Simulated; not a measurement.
# Calculations on Ag₃Au

## 1. One mode

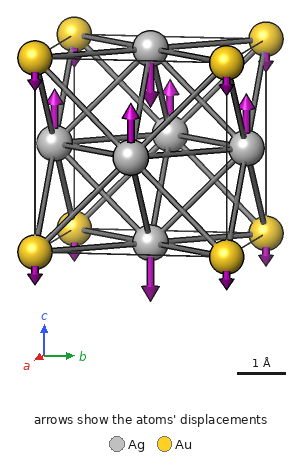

One vibrational mode of crystalline Ag₃Au at the zone centre. The purple arrows give the relative displacements of the atoms. A ball-and-stick model of the cell of the calculation, seen slightly off an axis.

Computed with DFT PBE, scalar-relativistic, plane waves, PAW.

Input
```yaml
crystal:
  lattice:
    - [4.147491706, 0.0, 0.0]
    - [0.0, 4.147491706, 0.0]
    - [0.0, 0.0, 4.147491706]
  atoms:
    - { symbol: Ag, position: [0.5, 0.0, 0.5] }
    - { symbol: Ag, position: [0.0, 0.5, 0.5] }
    - { symbol: Ag, position: [0.5, 0.5, 0.0] }
    - { symbol: Au, position: [0.0, 0.0, 0.0] }
basis:
  ecutwfc: 420
kpoints:
  mp_grid: { grid: [10, 10, 10] }
hamiltonian:
  xc: pbe
scf:
  occupations: { method: fermi_dirac, width: 0.15 }
output:
  eigenvalues: true
phonons:
  method: dfpt
  eigenvectors: true
  qmesh: [2, 2, 2]
  temperatures: { t_max: 1000, t_step: 100 }
  qpath:
    path:
      - [[0.0, 0.0, 0.0], [0.0, 0.5, 0.0], [0.5, 0.5, 0.0], [0.0, 0.0, 0.0], [0.5, 0.5, 0.5], [0.0, 0.5, 0.0]]
      - [[0.5, 0.5, 0.5], [0.5, 0.5, 0.0]]
    npoints: 8
```

Launched with:
```bash
dft run input.yaml --threads 2 --pin off --max-ram 6144MiB --backend cpu --events-out ev --progress --plain --runs-dir out
```

The frequencies depend somewhat on the k-mesh and the smearing.

Give the symmetry, activity and frequency of this mode.

Answer. This is the T₁u mode (triply degenerate; one member of the set is drawn) at 154 cm⁻¹, the highest optical level, infrared-active by symmetry. All motion is along c; the kinetic energy is shared as Ag 88 %, Au 12 %. In this calculation the crystal has no gap, so free carriers would screen its infrared response.

## 2. Softest mode

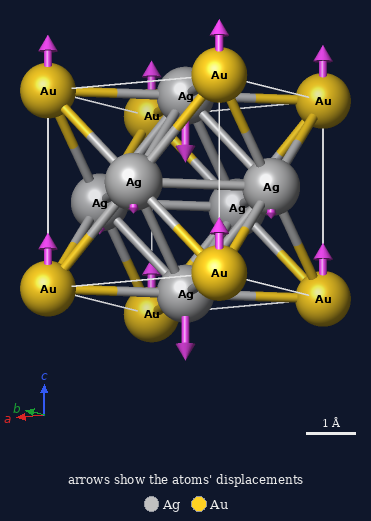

The lowest optical mode of a crystal of Ag3Au at 0.98 times its rest volume, space group Pm-3m (No. 221), at the zone centre. Displacements are drawn as pink arrows; their common scale and sign are arbitrary. A ball-and-stick model of the cell of the calculation, seen from a free direction.

Level of theory: DFT PBE, scalar-relativistic, plane waves, PAW.

Input
```yaml
crystal:
  lattice:
    - [4.1196553524, 0.0, 0.0]
    - [0.0, 4.1196553524, 0.0]
    - [0.0, 0.0, 4.1196553524]
  atoms:
    - { symbol: Ag, position: [0.5, 0.0, 0.5] }
    - { symbol: Ag, position: [0.0, 0.5, 0.5] }
    - { symbol: Ag, position: [0.5, 0.5, 0.0] }
    - { symbol: Au, position: [0.0, 0.0, 0.0] }
basis:
  ecutwfc: 420
kpoints:
  mp_grid: { grid: [10, 10, 10] }
hamiltonian:
  xc: pbe
scf:
  occupations: { method: fermi_dirac, width: 0.15 }
output:
  eigenvalues: true
phonons:
  method: dfpt
  eigenvectors: true
  qmesh: [2, 2, 2]
  temperatures: { t_max: 1000, t_step: 100 }
  qpath:
    path:
      - [[0.0, 0.0, 0.0], [0.0, 0.5, 0.0], [0.5, 0.5, 0.0], [0.0, 0.0, 0.0], [0.5, 0.5, 0.5], [0.0, 0.5, 0.0]]
      - [[0.5, 0.5, 0.5], [0.5, 0.5, 0.0]]
    npoints: 8
```

Run as
```bash
dft run input.yaml --threads 2 --pin off --max-ram 6144MiB --backend cpu --events-out ev --progress --plain --runs-dir out
```

The frequencies depend somewhat on the k-mesh and the smearing.

Is this crystal at a minimum with respect to the drawn distortion?

Yes: this softest mode has a real frequency, and so have all others here. That speaks for this wave vector alone: the rest of the zone isn't judged here. This is the T₁u mode (triply degenerate; one member of the set is drawn) at 97 cm⁻¹, the lowest optical level, infrared-active by symmetry. All motion is along c; the kinetic energy is shared as Au 50 %, Ag 50 %. In this calculation the crystal has no gap, so free carriers would screen its infrared response.

## 3. Softest mode

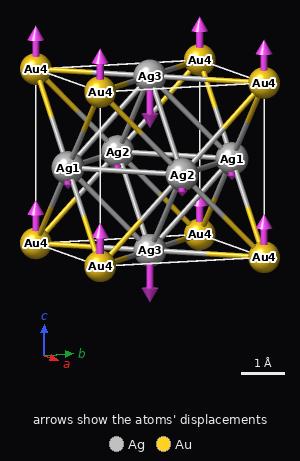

The lowest optical mode of crystalline Ag₃Au at 1.02 times its rest volume, space group Pm-3m (No. 221), at the zone centre. The pink arrows give the relative displacements of the atoms. Style: ball-and-stick. Shown: the cell of the calculation, slightly off an axis.

Level of theory: DFT PBE, scalar-relativistic, plane waves, PAW.

Input file:
```yaml
crystal:
  lattice:
    - [4.1749593389, 0.0, 0.0]
    - [0.0, 4.1749593389, 0.0]
    - [0.0, 0.0, 4.1749593389]
  atoms:
    - { symbol: Ag, position: [0.5, 0.0, 0.5] }
    - { symbol: Ag, position: [0.0, 0.5, 0.5] }
    - { symbol: Ag, position: [0.5, 0.5, 0.0] }
    - { symbol: Au, position: [0.0, 0.0, 0.0] }
basis:
  ecutwfc: 420
kpoints:
  mp_grid: { grid: [10, 10, 10] }
hamiltonian:
  xc: pbe
scf:
  occupations: { method: fermi_dirac, width: 0.15 }
output:
  eigenvalues: true
phonons:
  method: dfpt
  eigenvectors: true
  qmesh: [2, 2, 2]
  temperatures: { t_max: 1000, t_step: 100 }
  qpath:
    path:
      - [[0.0, 0.0, 0.0], [0.0, 0.5, 0.0], [0.5, 0.5, 0.0], [0.0, 0.0, 0.0], [0.5, 0.5, 0.5], [0.0, 0.5, 0.0]]
      - [[0.5, 0.5, 0.5], [0.5, 0.5, 0.0]]
    npoints: 8
```

Run as
```bash
dft run input.yaml --threads 2 --pin off --max-ram 6144MiB --backend cpu --events-out ev --progress --plain --runs-dir out
```

The frequencies depend somewhat on the k-mesh and the smearing.

> Is the structure stable against all modes at this point?

Yes: this softest mode has a real frequency, and so have all others here. That speaks for this wave vector alone: the rest of the zone isn't judged here. This is the T₁u mode (triply degenerate; one member of the set is drawn) at 88 cm⁻¹, the lowest optical level, infrared-active by symmetry. All motion is along c; the kinetic energy is shared as Au 51 %, Ag 49 %. In this calculation the crystal has no gap, so free carriers would screen its infrared response.

Timing: 3 timed runs behind this (PBE phonon) needed 11 to 14 min of wall time each, on 2 threads of AMD EPYC 7R43 (Zen 3). The hosts were shared with other jobs. The program was a development build.
